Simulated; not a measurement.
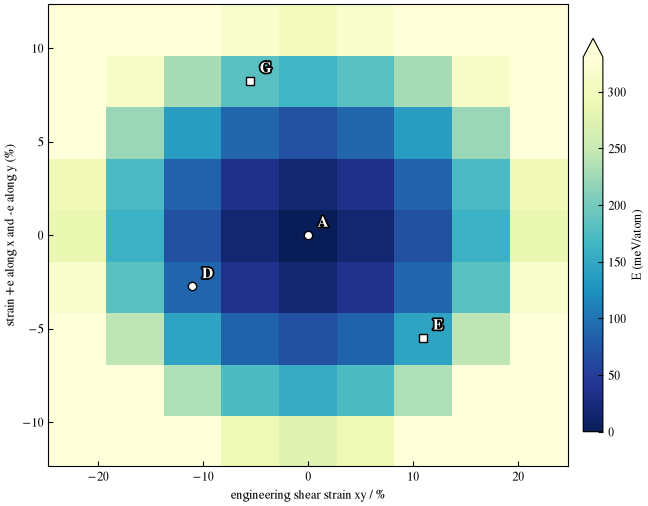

AlBO3 (R-3c, No. 167; 10 atoms in the cell). The energy is mapped over two homogeneous strains (x along [1 0 0], y along [1 2 0], z along [0 0 1] of the conventional cell). The first coordinate is: engineering shear strain xy; the second: strain +e along x and -e along y. Nothing is relaxed (fractional coordinates fixed). The scan uses a 9 × 9 grid; 45 points were computed and 36 follow by symmetry. Points are written as (first, second). Energies are in meV/atom, from the lowest grid point. All numbers below come from an electronic-structure code, DFT PBE, scalar-relativistic, plane waves, PAW. Settings: cutoff 520 eV, k-mesh 6×6×6, gaussian smearing 0.05 eV, no spin polarisation.

Drawn: one coloured cell a grid point, one colour for all values above the top of the scale, lettered points.

> What kind of point is each of A, D, E, G: minimum, saddle, maximum or slope?

A: minimum; D: on a slope; E: on a slope; G: on a slope. (In these two coordinates alone; a stationary point may lie a little off the grid point.)

> Which space group has the cell at each letter?

A: R-3c; D: P-1; E: P-1; G: P-1.

Time and hardware: the run behind this (10 atoms in its input) took 6.8 min of wall time on 2 threads of Arm Neoverse V2. Launch command: `dft run input.yaml --threads 2 --pin off --max-ram 4096MiB --backend cpu --events-out ev --progress --plain --runs-dir out`. The host was shared, so the time is rough. The program was a development build.
